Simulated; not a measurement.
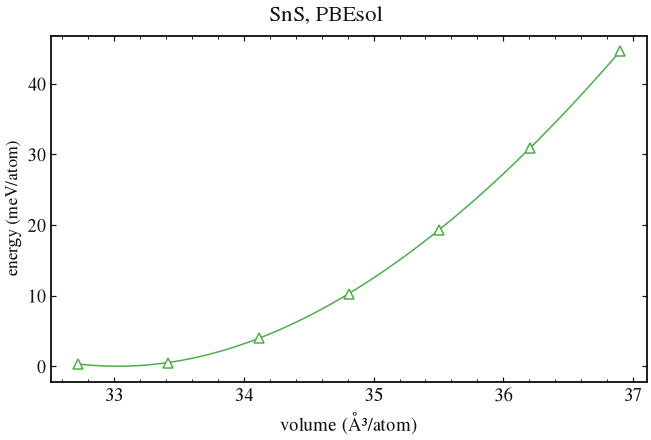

The picture above shows the energy against volume for SnS, space group F-43m (No. 216).

Starting cell:
```yaml
crystal:
  lattice:
    - [0.00000, 3.26514, 3.26514]
    - [3.26514, 0.00000, 3.26514]
    - [3.26514, 3.26514, 0.00000]
  atoms:
    - { symbol: Sn, position: [0.00000, 0.00000, 0.00000] }
    - { symbol: S, position: [0.25000, 0.25000, 0.25000] }
```

How it was computed, with an electronic-structure code: all-electron LAPW DFT, no spin polarisation; energies at scaled volumes of the given cell, shape and fractions fixed, counted from the fit's minimum, third-order Birch-Murnaghan fit. Level: PBEsol.

- k mesh: 7×7×7
- occupations: Fermi–Dirac
- smearing width: 0.05 eV
- potentials: all electron LAPW, scalar relativistic
- program settings: basis error eV/atom 0.001

This calculation gives: equilibrium volume 33.03 Å³/atom and bulk modulus 36.9 GPa.

Now Sn is replaced by Mg on all its sites, which gives MgS in the same structure. The second calculation uses k mesh 8×8×8. What happens?

The equilibrium volume falls from 33.03 to 22.56 Å³/atom (−32 %) and the bulk modulus rises from 36.9 to 57.7 GPa (+56 %).

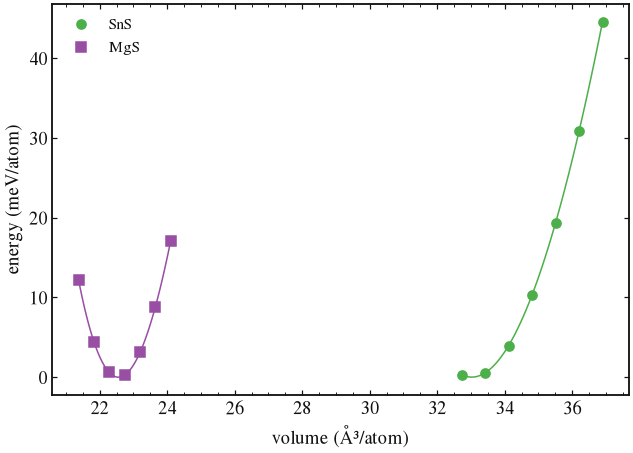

The two results together.

V0 and the bulk modulus come from third-order Birch–Murnaghan fits.

Run times: of two timed runs behind this (PBEsol equation of state; inputs of 2 atoms), the shorter took 44 s of wall time and the longer 2.1 min, on one thread of AMD EPYC 7R43 (Zen 3) or Intel Xeon at 2.5 GHz (Skylake/Cascade Lake). The hosts were shared, so the times are rough. The program was a development build.
